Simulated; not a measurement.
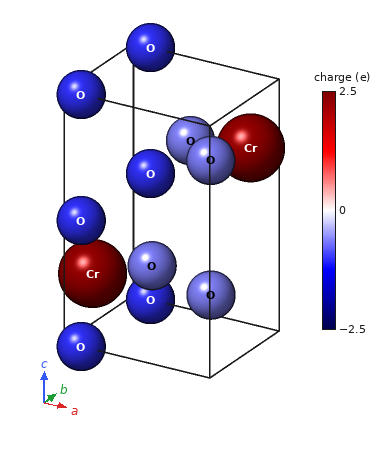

An orthographic spheres-only view of the structure, slightly off an axis. The cell (the run's own, in a reduced setting) is outlined; an atom on or near a face, edge or corner is repeated at each equivalent position. The atoms of this CrO3 cell are coloured by their Bader charge.

All computed values are from DFT, PAW plane waves, HSE06. Settings: a kinetic-energy cutoff of 420 eV, k-points about 0.55 Å⁻¹ apart, Fermi-Dirac smearing of 0.11 eV, no spin polarisation (a spin-restricted run, not always the ground state).

Question: Who donates electrons here and who accepts them?

Answer: Most positive: Cr; most negative: O. Charges: about Cr +2.2 e; O -1.0 to -0.6 e.

Shown is a structure as deposited in the Crystallography Open Database, as it stood before any relaxation. It was run through an electronic-structure code as a DFT input.

At this level of theory the cell isn't at rest (compressed, at 6 GPa and force components up to 5.3 eV/Å), so its distances can differ from those at equilibrium, the more so the softer the solid.

Timing: the run behind this (8 atoms in its input) needed 51 s of wall time on 2 threads (processor not recorded). The program was a development build.
